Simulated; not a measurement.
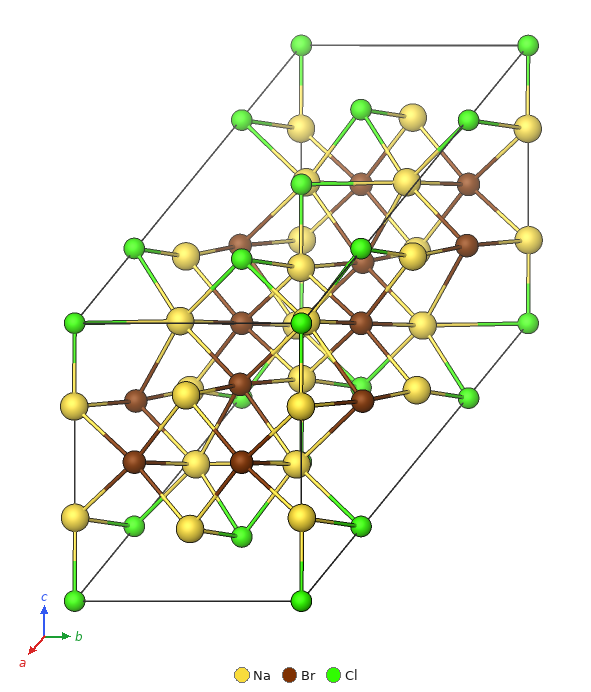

An orthographic ball-and-stick view of the structure, along [111]. The edges of the conventional unit cell are marked.

The cell measures a = 14.369 Å, b = 8.296 Å, c = 8.302 Å, α = 90.00°, β = 125.24°, γ = 90.00°.

Sticks mark Br–Na up to 3.65 Å, Cl–Na up to 3.48 Å (cut-off distances).

The composition is Na₈Br₄Cl₃.

Identify the Bravais lattice.

Answer. Base-centred monoclinic.

What surrounds each Br atom?

Answer. Each Br has six Na in a distorted octahedral arrangement at about 2.7 to 3.2 Å.

How do the bonded atoms link up through the crystal?

Answer. The bonds build a three-dimensional framework.

It goes back to a structure listed in the Materials Project. Later steps of the study changed the cell or its atoms. The atoms were relaxed in a fixed cell with DFT PBE, scalar-relativistic, plane waves, PAW.

Timing: the PBE relaxation behind this (15 atoms in its input) took 23 s of wall time on 4 threads of AMD EPYC 9R45 (Zen 5). The host was shared, and the program was a development build.
